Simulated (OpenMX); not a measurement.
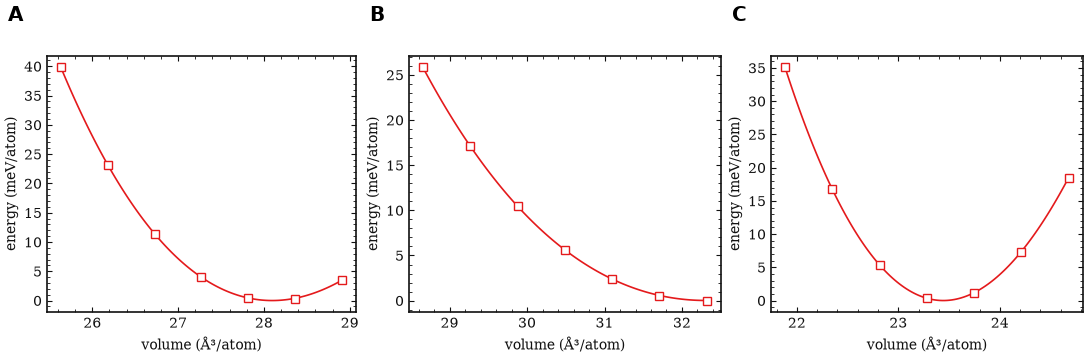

Each panel shows the energy against volume for one of these solids: RbCl, Pm-3m (No. 221); SnSe, Fm-3m (No. 225); Zr, P6_3/mmc (No. 194).

Computed with OpenMX 3.8.5: DFT in numerical atomic orbitals with pseudopotentials, no spin polarisation; energies at scaled volumes of the given cell, shape and fractions fixed, counted from the fit's minimum, third-order Birch-Murnaghan fit. Level: PBE.

Which panel belongs to which solid?

Answer. A is SnSe (energy from 0.35 meV/atom to 39.81 meV/atom, V0 28.1 Å³/atom, B0 49.8 GPa); B is RbCl (energy from 0.01 meV/atom to 25.83 meV/atom, V0 32.31 Å³/atom, B0 15.4 GPa); C is Zr (energy from 0.36 meV/atom to 35.08 meV/atom, V0 23.44 Å³/atom, B0 98.1 GPa).

For RbCl, limits of the calculation: the fit and the printed pressures may not fully agree, or the minimum may lie near the end of the range.

For Zr, limits of the calculation: the atomic fractions, and in a volume scan the shape, are frozen while scaling, which makes layered, chain and framework solids too stiff.

Cost: 21 of the runs behind this (PBE single point; inputs of 2 atoms) took 37 s to 3.1 min of wall time each (median 1.7 min), on one thread of Arm Neoverse V1 or Arm Neoverse V2. Launch command of the longest: `openmx RbCl.dat -nt 1 > RbCl.std`. The hosts were shared with other jobs, which can slow a run.
